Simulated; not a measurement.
## Mg15F32 (charge −2): geometry relaxation (part 1 of 3)

Mg15F32 (defect cell, 47 atoms in the cell, total charge −2), computed with DFT PBE, scalar-relativistic, plane waves, PAW, spin-polarised.

The structure derives from a Materials Project entry. It belongs to a series of runs on one base structure; here: Mg vacancy (site a), charge -2, atoms relaxed at the host's cell, started again with a moment of 2 μB.

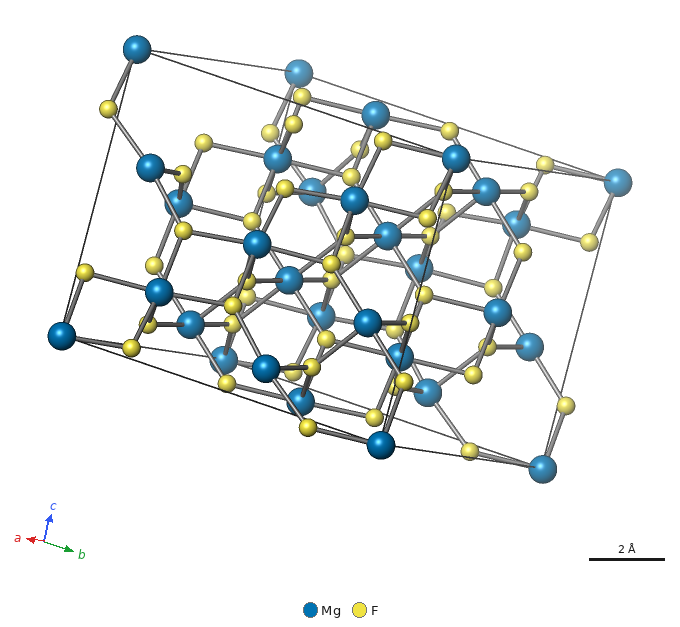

Figure 1. The input geometry (ball-and-stick view of the cell of the calculation, seen at an oblique angle). Near neighbours in the crystal (not all of them lie inside the picture): Mg has 6 F at 1.89 to 2.11 Å; F has 2 Mg at 1.89 to 1.90 Å; F has 3 Mg at 1.98 to 2.11 Å.

### The input
```yaml
crystal:
  lattice:
    - [-4.6975810614, -4.6975810614, 6.1859837852]
    - [-4.6975810614, 4.6975810614, -6.1859837852]
    - [4.6975810614, -4.6975810614, -6.1859837852]
  atoms:
    - { symbol: Mg, position: [0.0, 0.1331110649, 0.6331110649] }
    - { symbol: Mg, position: [0.0, 0.875, 0.375] }
    - { symbol: Mg, position: [0.0, 0.6168889351, 0.1168889351] }
    - { symbol: Mg, position: [0.5, 0.375, 0.375] }
    - { symbol: Mg, position: [0.5, 0.125, 0.125] }
    - { symbol: Mg, position: [0.5, 0.875, 0.875] }
    - { symbol: Mg, position: [0.5, 0.625, 0.625] }
    - { symbol: Mg, position: [0.0, 0.4976576096, 0.5052994832] }
    - { symbol: Mg, position: [0.0, 0.2523423904, 0.2447005168] }
    - { symbol: Mg, position: [1.0, 1.0052994832, -0.0023423904] }
    - { symbol: Mg, position: [1.0, 0.7447005168, 0.7523423904] }
    - { symbol: Mg, position: [0.4986477446, 0.4987424926, -0.0012575074] }
    - { symbol: Mg, position: [0.5013522554, 0.2512575074, 0.7512575074] }
    - { symbol: Mg, position: [0.5013522554, 1.000094748, 0.500094748] }
    - { symbol: Mg, position: [0.4986477446, 0.749905252, 0.249905252] }
    - { symbol: F, position: [0.7849935037, 0.1270657209, 0.6270657209], spin: 0.333 }
    - { symbol: F, position: [0.8033065795, 0.9012361456, 0.4012361456] }
    - { symbol: F, position: [0.8033065795, 0.6520704339, 0.1520704339] }
    - { symbol: F, position: [0.7849935037, 0.4079277827, 0.9079277827], spin: 0.333 }
    - { symbol: F, position: [0.3054649858, 0.1515465548, 0.1534977925] }
    - { symbol: F, position: [0.3054649858, 0.903918431, 0.9019671933] }
    - { symbol: F, position: [0.3054649858, 0.6534977925, 0.6515465548] }
    - { symbol: F, position: [0.3054649858, 0.4019671933, 0.403918431] }
    - { symbol: F, position: [0.0, 0.214416659, 0.035583341], spin: 0.333 }
    - { symbol: F, position: [0.0, 0.9679376921, 0.7754308591] }
    - { symbol: F, position: [0.0, 0.7261089789, 0.5238910211] }
    - { symbol: F, position: [0.0, 0.4745691409, 0.2820623079] }
    - { symbol: F, position: [0.493087544, 0.2205674776, 0.5225200664] }
    - { symbol: F, position: [0.5, 0.9760261572, 0.2739738428] }
    - { symbol: F, position: [0.506912456, 0.7274799336, 0.0294325224] }
    - { symbol: F, position: [0.5, 0.4760261572, 0.7739738428] }
    - { symbol: F, position: [0.2150064963, 0.6229342791, 0.1229342791], spin: 0.333 }
    - { symbol: F, position: [0.2150064963, 0.3420722173, 0.8420722173], spin: 0.333 }
    - { symbol: F, position: [0.1966934205, 0.0979295661, 0.5979295661] }
    - { symbol: F, position: [0.1966934205, 0.8487638544, 0.3487638544] }
    - { symbol: F, position: [0.6945350142, 0.5984534452, 0.5965022075] }
    - { symbol: F, position: [0.6945350142, 0.3480328067, 0.346081569] }
    - { symbol: F, position: [0.6945350142, 0.0965022075, 0.0984534452] }
    - { symbol: F, position: [0.6945350142, 0.846081569, 0.8480328067] }
    - { symbol: F, position: [0.0, 0.535583341, 0.714416659], spin: 0.333 }
    - { symbol: F, position: [0.0, 0.2754308591, 0.4679376921] }
    - { symbol: F, position: [0.0, 0.0238910211, 0.2261089789] }
    - { symbol: F, position: [0.0, 0.7820623079, 0.9745691409] }
    - { symbol: F, position: [0.506912456, 0.5294325224, 0.2274799336] }
    - { symbol: F, position: [0.5, 0.2739738428, 0.9760261572] }
    - { symbol: F, position: [0.493087544, 0.0225200664, 0.7205674776] }
    - { symbol: F, position: [0.5, 0.7739738428, 0.4760261572] }
  host:
    lattice:
      - [4.6975810614, 0.0, 0.0]
      - [0.0, 4.6975810614, 0.0]
      - [0.0, 0.0, 3.0929918926]
    atoms:
      - { symbol: Mg, position: [0.5, 0.5, 0.5] }
      - { symbol: Mg, position: [0.0, 0.0, 0.0] }
      - { symbol: F, position: [0.6964323169, 0.6964323169, 0.0] }
      - { symbol: F, position: [0.8035676831, 0.1964323169, 0.5] }
      - { symbol: F, position: [0.3035676831, 0.3035676831, 0.0] }
      - { symbol: F, position: [0.1964323169, 0.8035676831, 0.5] }
total_charge: -2
basis:
  ecutwfc: 420
  xc_grid: 2
kpoints:
  mp_grid: { grid: [2, 2, 2], shift: [0.5, 0.5, 0.5] }
hamiltonian:
  xc: pbe
scf:
  occupations: { method: gaussian, width: 0.01 }
output:
  forces: true
  stress: false
  eigenvalues: true
  populations: true
  charged_corrections:
    defect_position: [0.0, 0.375, 0.875]
    epsilon: [[5.8973, 0.0, 0.0], [0.0, 5.8973, 0.0], [0.0, 0.0, 5.1002]]
  write_density: true
  write_potential: true
  elf: true
  volumetric_format: npy
magnetization:
  spin_polarized: true
relax:
  adjacent_minimum: "off"
  f_tol: 0.025
  max_steps: 45
```

Run on 4 threads of Arm Neoverse V1, 24 GiB of memory available, shared host.

Launch command:
```bash
dft run input.yaml --threads 4 --pin off --max-ram 6144MiB --backend cpu --events-out ev --progress --plain --runs-dir out
```

### What the program printed
```
Engine: dft, aarch64-unknown-linux-gnu
Pseudopotentials: kind: paw
Pseudopotential: Mg, paw, valence charge 10, recommended cutoff 420 eV (normal), Mg.paw
Pseudopotential: F, paw, valence charge 7, recommended cutoff 420 eV (normal), F.paw
Functional definition: PBE
  parameter kappa = 0.804
  parameter beta = 0.06672455060314922
  exchange = pbe_x(kappa = kappa, mu = beta*pi^2/3)
  correlation = pbe_c(beta = beta)
Crystal: 47 atoms, lattice volume = 546.031 Å³
Basis set: ecut = 420 eV, 10653 PW (Γ), exchange–correlation on 128×128×128 points (8 copies of the dense FFT grid, shifted against one another)
Bands: 236, of which v1, the nominal top of the filled ones, is band 188 counted from 1 (187 counted from 0)
Symmetry: 8 space group operations
Space group: Fmmm (ITA 69), of the structure as read, at distance tolerance 8.2e-5 Å
Magnetic group: BNS 69.521 (UNI 619), of the structure as read, at distance tolerance 8.2e-5 Å
k-points: 3 of 8
Non-local potential: Mg, projectors of the file, l = 0: 3, l = 1: 2, l = 2: 1
Non-local potential: F, projectors of the file, l = 0: 2, l = 1: 2, l = 2: 1
PAW form: soft (Blöchl's): semilocal exchange-correlation on the pseudo side does not see the compensation charge
PAW one-centre angular grid: Mg, 110 points (default); XC on 64 Gauss nodes
PAW one-centre angular grid: F, 110 points (default); XC on 64 Gauss nodes
Initial density: superposition of atomic densities (chi_scale 0.1, normalization cell, long waves kept (reshape's long-wave potential 0.31 eV rms))
Starting moments: Σ|m| = 1.998 μB on 6 of 47 sites
Initial wavefunctions: pseudopotential atomic-orbital guess
Functional: x = pbe(κ = 0.804, μ = 0.2195149727645171), c = pbe(β = 0.06672455060314922)
SCF iter   1: F=—  HF=-54802.281323 eV  |F-HF|=—  |Δ(HF+E_count)|=         —  Δρ=5.56e-2 (↑5.56e-2 ↓5.14e-2)  dr2=3.97e1  dr2_m=6.85e-1  M=0.000 μB ∫|m|=0.357 μB  β_m=0.30  ethr=3.10e-3  ⟨swp⟩=6.0  Hψ=5506  notcnv=0  defer=44
preconditioner: auto → Resta (q_TF=auto, 2.564 Å⁻¹)  ε∞=2.9  [insulator: Δε(μ)=5.553 eV  Ē_g=18.257 eV  σ=0.010 eV  W_gap=1.00  n_scr=160 (ndim 8)  ℏωp=25.4 eV  f_vac=0.031  D(μ)=0.00/eV (n_scr^D=0)  ε∞_Penn≈2.9]
spin=Collinear: Resta preconditioning applied to the charge; magnetization (m = ρ↑ − ρ↓) channel mixes plain (no charge-response kernel on spin).
SCF iter   2: F=—  HF=-54793.217494 eV  |F-HF|=—  |Δ(HF+E_count)|=    9.06e0  Δρ=3.22e-2 (↑3.22e-2 ↓3.07e-2)  dr2=1.55e1  dr2_m=3.74e-1  M=0.000 μB ∫|m|=0.265 μB  β_m=0.30  ethr=3.10e-3  ⟨swp⟩=2.3  Hψ=2607  notcnv=0  defer=258
SCF iter   3: F=—  HF=-54789.167855 eV  |F-HF|=—  |Δ(HF+E_count)|=    4.05e0  Δρ=1.43e-2 (↑1.25e-2 ↓1.43e-2)  dr2=3.06e0  dr2_m=2.02e-1  M=0.000 μB ∫|m|=0.202 μB  β_m=0.30  ethr=3.10e-3  ⟨swp⟩=2.7  Hψ=2233  notcnv=0  defer=258
SCF iter   4: F=—  HF=-54788.578982 eV  |F-HF|=—  |Δ(HF+E_count)|=   5.89e-1  Δρ=6.13e-3 (↑6.08e-3 ↓6.13e-3)  dr2=1.60e-1  dr2_m=1.11e-1  M=0.000 μB ∫|m|=0.151 μB  β_m=0.30  ethr=8.13e-4  ⟨swp⟩=2.7  Hψ=2706  notcnv=0  defer=258
SCF iter   5: F=—  HF=-54788.562418 eV  |F-HF|=—  |Δ(HF+E_count)|=   1.66e-2  Δρ=4.42e-3 (↑4.42e-3 ↓4.11e-3)  dr2=6.05e-2  dr2_m=6.05e-2  M=0.000 μB ∫|m|=0.117 μB  β_m=0.30  ethr=4.25e-5  ⟨swp⟩=2.0  Hψ=2316  notcnv=0  defer=258
SCF iter   6: F=—  HF=-54788.590946 eV  |F-HF|=—  |Δ(HF+E_count)|=   2.85e-2  Δρ=2.66e-3 (↑2.66e-3 ↓2.60e-3)  dr2=2.36e-3  dr2_m=3.31e-2  M=0.000 μB ∫|m|=0.090 μB  β_m=0.30  ethr=1.61e-5  ⟨swp⟩=2.5  Hψ=2319  notcnv=0  defer=258
SCF iter   7: F=—  HF=-54788.597268 eV  |F-HF|=—  |Δ(HF+E_count)|=   6.32e-3  Δρ=1.96e-3 (↑1.91e-3 ↓1.96e-3)  dr2=8.03e-4  dr2_m=1.83e-2  M=0.000 μB ∫|m|=0.070 μB  β_m=0.30  ethr=6.29e-7  ⟨swp⟩=2.0  Hψ=2316  notcnv=0  defer=258
Mixer restart at iter 7: flushing history
spin-set hold released at iteration 7 (site moments contracting): the magnetisation degrees of freedom join the quasi-Newton model from the next iteration; the mixer history was flushed
SCF iter   8: F=—  HF=-54788.599711 eV  |F-HF|=—  |Δ(HF+E_count)|=   2.44e-3  Δρ=1.45e-3 (↑1.43e-3 ↓1.45e-3)  dr2=4.77e-4  dr2_m=1.02e-2  M=0.000 μB ∫|m|=0.054 μB  β_m=0.65  ethr=2.14e-7  ⟨swp⟩=2.0  Hψ=2286  notcnv=0  defer=258
SCF iter   9: F=—  HF=-54788.603985 eV  |F-HF|=—  |Δ(HF+E_count)|=   4.27e-3  Δρ=1.09e-4 (↑9.81e-5 ↓1.09e-4)  dr2=2.69e-5  dr2_m=4.67e-5  M=0.000 μB ∫|m|=0.007 μB  β_m=0.70  ethr=1.27e-7  ⟨swp⟩=3.0  Hψ=2423  notcnv=0  defer=258
SCF iter  10: F=—  HF=-54788.604036 eV  |F-HF|=—  |Δ(HF+E_count)|=   5.09e-5  Δρ=3.15e-5 (↑3.15e-5 ↓2.71e-5)  dr2=7.87e-6  dr2_m=1.76e-6  M=0.000 μB ∫|m|=0.002 μB  β_m=0.70  ethr=4.16e-9  ⟨swp⟩=20.3  Hψ=16000  notcnv=0
SCF iter  11: F=—  HF=-54788.604040 eV  |F-HF|=—  |Δ(HF+E_count)|=   4.38e-6  Δρ=1.03e-5 (↑1.03e-5 ↓1.03e-5)  dr2=1.44e-6  dr2_m=2.52e-7  M=0.000 μB ∫|m|=0.001 μB  β_m=0.80  ethr=2.09e-9  ⟨swp⟩=10.0  Hψ=9931  notcnv=0
SCF iter  12: F=-54788.604041 eV  HF=-54788.604041 eV  |F-HF|=6.26e-8  |Δ(HF+E_count)|=   1.47e-6  Δρ=1.74e-6 (↑1.74e-6 ↓1.56e-6)  dr2=9.36e-8  dr2_m=2.14e-9  M=0.000 μB ∫|m|=0.000 μB  ethr=3.82e-10  ⟨swp⟩=9.2  Hψ=8916  notcnv=0
WARN: the starting moments were not kept: the SCF closed with an absolute magnetisation of 2.2e-5 μB, where they sum to 1.998 μB in size (6 sites). That is at most 0.1 of that sum. Measured as dr2_m measures the in/out step, that magnetisation stands 1.6e-11 eV from none, at or under the dr2_threshold of 1.6e-5 eV: it is no larger than a step whose dr2_m would equal this threshold. The system may hold no moment; this SCF shows only that its start led to no more than that. To try another start: raise the starting moments (crystal.atoms[].spin, magnetization.per_species, magnetization.initial_magnetization, or on a non-collinear deck that types none of these the spinor_matrix: blocks that start its atoms; where the total moment is fixed, keep their sum and leave initial_magnetization as it is; typed ones take the place of any that the run laid by itself, positive ones on a crystal's lanthanoids without a Hubbard term where scf.initial_density.shell_occupations: [] is typed) or, if the notice of its spin-set hold's release reads "site moments contracting" or "site moments show no strong build", lengthen the hold (scf.mixing.spin_hold: { on: { confirm: 4 } }). Each may lead to a state that holds a moment. A second SCF, from the converged charge density, with the starting moments and any scf.initial_density.shell_occupations laid on it anew, would have followed, and was not run: the deck does not ask for one (magnetization.retry_lost_moments is false, the default). To let it run, set magnetization.retry_lost_moments: true and run the deck again, where that key's refused combinations let it; where memory then withholds it, that run's warning says so.
SCF 1 converged in 12 iterations: F = -54788.604041 eV  dr2 = 9.36e-8
  greatest PAW one-centre occupation: 1.000 electrons in one spin orbital (limit 2), on the Mg atom at site 6 (counted from 0), in its partial waves of l = 0
relax step   1: F+E_penalty+E_count = -54788.60404148 eV  Δ(F+E_penalty+E_count) = +0.000e0 eV  max|allowed force component| = 7.656e-3 eV/Å  Δτ_max = 0.0000 Å  (12 SCF iters, dr2 threshold 1.56e-5 eV, accepted)
Initial density: handed on by an earlier stage of this run
Starting moments: Σ|m| = 1.998 μB on 6 of 47 sites; this step starts from the density that it was given
Initial wavefunctions: those handed on with the density
iter 1 solved again at ethr=2.48e-11 eV; its pass at ethr=3.10e-3 eV (dr2=9.32e-8 eV) is discarded
SCF iter   1: F=—  HF=-54788.604041 eV  |F-HF|=—  |Δ(HF+E_count)|=         —  Δρ=1.74e-6 (↑1.74e-6 ↓1.56e-6)  dr2=9.36e-8  dr2_m=2.14e-9  M=0.000 μB ∫|m|=0.000 μB  β_m=0.30  ethr=2.48e-11  ⟨swp⟩=1.0  Hψ=3312  notcnv=0
preconditioner: auto → Resta (q_TF=auto, 2.564 Å⁻¹)  ε∞=2.7  [insulator: Δε(μ)=6.777 eV  Ē_g=19.282 eV  σ=0.010 eV  W_gap=1.00  n_scr=160 (ndim 8)  ℏωp=25.4 eV  f_vac=0.118  D(μ)=0.00/eV (n_scr^D=0)  ε∞_Penn≈2.7]
spin=Collinear: Resta preconditioning applied to the charge; magnetization (m = ρ↑ − ρ↓) channel mixes plain (no charge-response kernel on spin).
iter 2 did not close the SCF: its close was put off for a magnetic moment that had not settled (scf_convergence_deferred on its scf_iter line)
SCF iter   2: F=-54788.604041 eV  HF=-54788.604041 eV  |F-HF|=4.38e-8  |Δ(HF+E_count)|=   2.50e-8  Δρ=1.29e-6 (↑1.29e-6 ↓1.23e-6)  dr2=5.99e-8  dr2_m=1.10e-9  M=0.000 μB ∫|m|=0.000 μB  β_m=0.65  ethr=2.48e-11  ⟨swp⟩=6.0  Hψ=6360  notcnv=0
SCF iter   3: F=-54788.604041 eV  HF=-54788.604041 eV  |F-HF|=6.33e-10  |Δ(HF+E_count)|=   5.23e-8  Δρ=4.72e-7 (↑4.50e-7 ↓4.72e-7)  dr2=3.49e-9  dr2_m=1.42e-11  M=0.000 μB ∫|m|=0.000 μB  ethr=1.59e-11  ⟨swp⟩=6.0  Hψ=7798  notcnv=0
the starting moments were not kept: the SCF closed with an absolute magnetisation of 7.7e-7 μB, where they sum to 1.998 μB in size (6 sites). That is at most 0.1 of that sum. Measured as dr2_m measures the in/out step, that magnetisation stands 1.8e-14 eV from none, at or under the dr2_threshold of 1.0e-7 eV: it is no larger than a step whose dr2_m would equal this threshold.
SCF 2 converged in 3 iterations: F = -54788.604041 eV  dr2 = 3.49e-9
relax step   2: F+E_penalty+E_count = -54788.60404149 eV  Δ(F+E_penalty+E_count) = -1.388e-8 eV  max|allowed force component| = 7.646e-3 eV/Å  Δτ_max = 0.0000 Å  (3 SCF iters, accepted)
```

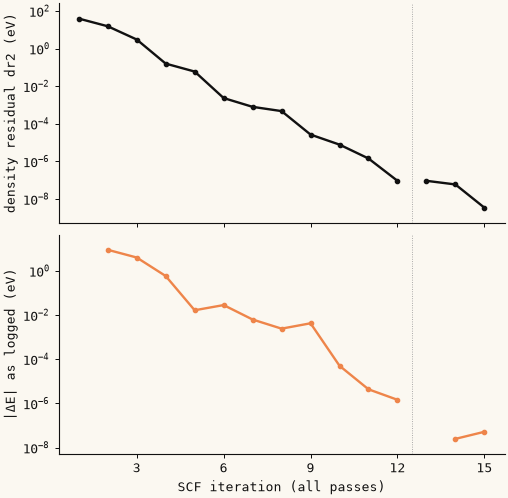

Figure 2. Convergence of the self-consistent field: density residual dr2 and size of the energy change against the SCF iteration. The dotted lines part the SCF passes of the relaxation: geometry steps, rejected trials and re-solves on a re-selected basis. The passes take 12 and 3 iterations.

```
SCF converged after 3 iterations
Magnetization: 0.0000 μB (188.0000 up, 188.0000 down)
Absolute magnetization: 0.0000 μB (∫|ρ↑−ρ↓|, with the PAW one-centre terms)
Spin contamination: 0.0000 ħ² per cell (⟨S²⟩ above its minimum at these occupations)
Per-site moments (μB) at R_I (Å): [(-4.515189030146391e-9, 0.7843852469447693), (2.7915018757732187e-10, 0.8160405459561849), (-4.5151891321942004e-9, 0.7843852469447693), (5.804155077485822e-10, 0.827686289319174), (6.335607785826986e-10, 0.8164944743716511), (5.804156558172333e-10, 0.8276862893191738), (6.335606007004568e-10, 0.8164944743716511), (-2.24828419258293e-9, 0.7857919208517955), (-2.2482841373393416e-9, 0.7857919208517953), (-2.248284172918241e-9, 0.7857919208517957), (-2.2482843327942484e-9, 0.7857919208517954), (-1.998026686247991e-9, 0.7809748529835303), (-1.9980265571997884e-9, 0.7809748529835302), (-1.9980267405229013e-9, 0.7809748529835302), (-1.9980268532279927e-9, 0.7809748529835306), (3.2366993427583346e-8, 0.7809748529835302), (-2.4761845980055317e-9, 0.8335362476049217), (-2.4761845562358514e-9, 0.8335362476049206), (3.23669932320068e-8, 0.7809748529835302), (-3.259874031514974e-9, 0.830549883046499), (-3.2598741607357715e-9, 0.8305498830465005), (-3.259874164799477e-9, 0.830549883046499), (-3.2598741234374454e-9, 0.8305498830464996), (4.426334199399472e-8, 0.7857919208517953), (-6.849035061094649e-9, 0.8339162168573799), (-5.6207287263617216e-9, 0.8160405459561852), (-6.8490350572226676e-9, 0.833916216857379), (-4.716150539578473e-9, 0.827686289319174), (-7.490170190496809e-9, 0.8164944743716512), (-4.716150714288861e-9, 0.8276862893191738), (-7.490170226722807e-9, 0.8164944743716511), (3.2366993484223016e-8, 0.7809748529835306), (3.236699313832637e-8, 0.7809748529835303), (-2.476184517836124e-9, 0.8335362476049217), (-2.4761845612596373e-9, 0.8335362476049207), (-3.2598740707011567e-9, 0.8305498830464996), (-3.2598744544235378e-9, 0.8305498830464986), (-3.259873962560481e-9, 0.8305498830464991), (-3.259873997567496e-9, 0.8305498830464982), (4.426334179760415e-8, 0.7857919208517954), (-6.849035078479768e-9, 0.833916216857379), (-5.6207286044257586e-9, 0.8160405459561849), (-6.849035099972544e-9, 0.833916216857379), (-4.716150644197082e-9, 0.8276862893191742), (-7.490170220051838e-9, 0.8164944743716511), (-4.716150668030715e-9, 0.8276862893191745), (-7.490170235977214e-9, 0.8164944743716511)]
Free energy (F): -54788.604041 eV
Harris-Foulkes:  -54788.604041 eV  (|F-HF|=6.33e-10)
Internal energy: -54788.604041 eV  (E = F + TS)
E sigma→0 (E₀):  -54788.604041 eV
Fermi energy:    5.585878 eV
--- Per-component energies (eV) ---
  E_band       = -6504.161842
  E_kinetic    = 7826.392680
  E_local      = -42922.122200  (includes V_loc(G=0)·N_el)
  E_nonlocal   = 3778.705421
  E_hartree    = 15618.490173
  E_xc         = -3027.825795
  E_vxc        = -3884.727861  (∫ρ·V_xc dr)
  E_paw        = -10811.249473  (= ΣΔE_a)
  E_vpaw       = -2539.449864  (= ΣTr[D̂ρ^β])
  E_aug_tail   = 0.067251  (compensation charges beyond the density's cutoff)
  E_ewald      = -25251.062098
  E_smearing   = -0.000000  (= −TS)
  E_closure    = 0.000000  (closes the sum)
  E_deformation_potential = -23.981480  (in the stress; not in F)
  Σ components = -54788.604041   (vs F -54788.604041, Δ=0.00e0)
```

Time and hardware: the PBE relaxation behind this (47 atoms in its input) needed 69 s on 4 threads of Arm Neoverse V1. The machine was shared, and the program was a development build.
